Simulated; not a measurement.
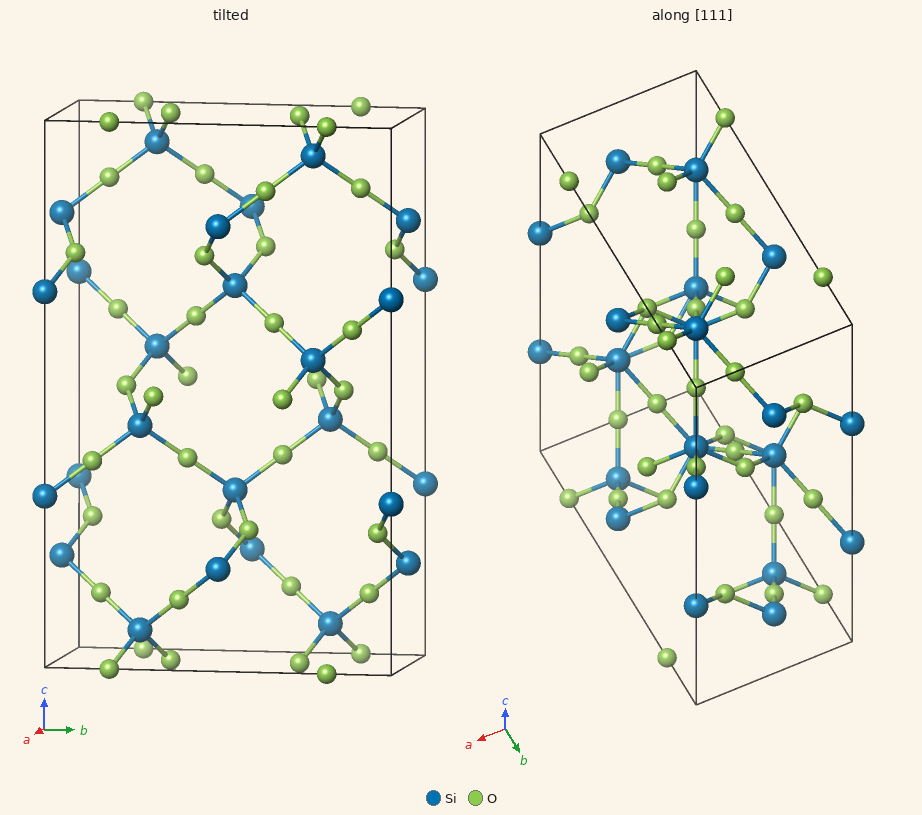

View slightly off an axis and along [111], drawn as a ball-and-stick model. The conventional unit cell is drawn as a box. Cell: a = 4.759 Å, b = 9.522 Å, c = 14.855 Å, α = 90.00°, β = 90.00°, γ = 90.00°.

What does the picture show?

Its composition is SiO₂. The symmetry is that of Fddd (No. 70), on a face-centred orthorhombic lattice. Content of the cell: 16 Si, 32 O (Z = 16). Si sits among four O in a tetrahedral arrangement at about 1.6 Å. Each O atom is coordinated by two Si at about 1.6 Å. The bonds build a three-dimensional framework.

The cell started as a structure listed in the Materials Project. Earlier steps of the study may have refined or changed the cell and positions. It was run through an electronic-structure code as a DFT input.

The PBE single point behind this (12 atoms in its input) took 15 s (wall time) on 2 threads of Arm Neoverse V1, with a peak memory of 0.6 GiB. The host was shared with other jobs. The program was a development build.
